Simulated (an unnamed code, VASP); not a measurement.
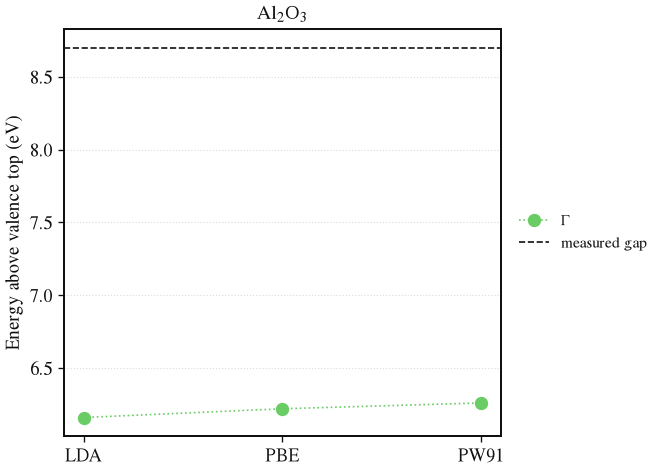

Lowest conduction level at Γ, counted from the valence-band top at Γ, by several methods on one cell of corundum-type Al2O3, space group R-3c (No. 167), 10 atoms in the primitive cell; a = 4.760 Å, c = 12.996 Å (hexagonal axes). All runs are without spin-orbit coupling and carry no moments. The cell is at 7 GPa in PBE. The dashed line is the measured gap, 8.70 eV (doi:10.1038/s41467-018-03885-7).

```
method  program  Γ (eV)
   LDA  unnamed    6.16
   PBE  unnamed    6.22
  PW91     VASP    6.26
```

Estimate the r2SCAN values. It was run as: r2SCAN, unnamed-code PAW, 7×7×7 k mesh, 500 eV cutoff, Fermi-Dirac smearing of 0.05 eV (unnamed code).

A meta-GGA of this kind opens the gap over the LDA and GGA values shown, the highest of which is 6.26 eV (PW91) at Γ. r2SCAN gives 7.11 eV at Γ, which is +0.89 eV from PBE at Γ.

How far does each method lie from the measured gap?

The misses are −2.54 eV for LDA, −2.48 eV for PBE, −2.44 eV for PW91 and −1.59 eV for r2SCAN. r2SCAN is closest on these settings. The measured value also holds zero-point and thermal shifts, which these runs lack.

How do the methods rank at Γ?

From low to high: LDA 6.16, PBE 6.22, PW91 6.26, r2SCAN 7.11 eV. Too close to rank are PBE against PW91 (different programs, potentials and cutoffs).

Settings. LDA: unnamed-code PAW, 7×7×7 k mesh, 420 eV cutoff, Fermi-Dirac smearing of 0.05 eV (unnamed code). PBE: unnamed-code PAW, 7×7×7 k mesh, 420 eV cutoff, Fermi-Dirac smearing of 0.05 eV (unnamed code). PW91: VASP PAW PBE potentials, release 64 (Al, O), 7×7×7 k mesh, 520 eV cutoff, Fermi-Dirac smearing of 0.05 eV (VASP).

These are four of the 10 methods that were run on this cell. The runs come from different programs, which adds differences of its own. LDA, GGA and most meta-GGA functionals understate gaps. LDA, PW91 and r2SCAN: the PAW data sets were made with another functional.

Wall times: PBE band structure in the unnamed code, 8.1 s on 4 threads; LDA band structure in the unnamed code, 8.4 s on 4 threads; r2SCAN band structure in the unnamed code, 16 s on 4 threads. They ran on various Arm Neoverse and Intel Xeon processors. The hosts were shared with other jobs. The unnamed code was a development build.
